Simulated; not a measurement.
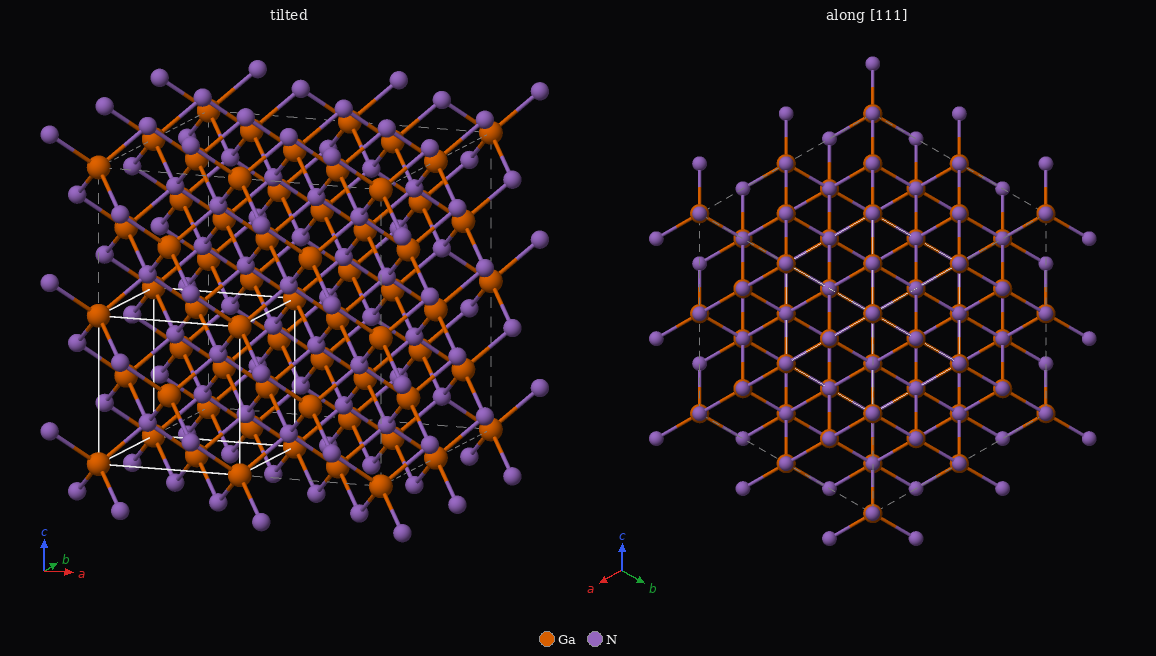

This ball-and-stick model is shown slightly off an axis and along [111]. 2×2×2 cells are drawn; the solid outline is the conventional unit cell. A few atoms beyond the faces are included.

- The solid is GaN.
- The space group is F-43m (No. 216); the lattice is face-centred cubic.
- Its structure type: zinc blende (sphalerite type).
- The cell holds 8 atoms (4 Ga, 4 N), Z = 4.
- Ga is coordinated by four N in a tetrahedral arrangement. The neighbours of N are four Ga in a tetrahedral arrangement.
- The bonds build a three-dimensional framework.

The structure was taken from a structure listed in the Materials Project. Earlier steps of the study may have refined or changed the cell and positions. The program was used for an electronic-structure calculation on it.

Time and hardware: the PBEsol phonon run behind this needed 94 s on one thread of Intel Xeon at 2.5 GHz (Skylake/Cascade Lake), with a peak memory of 0.56 GiB. The host was shared, and the program was a development build.
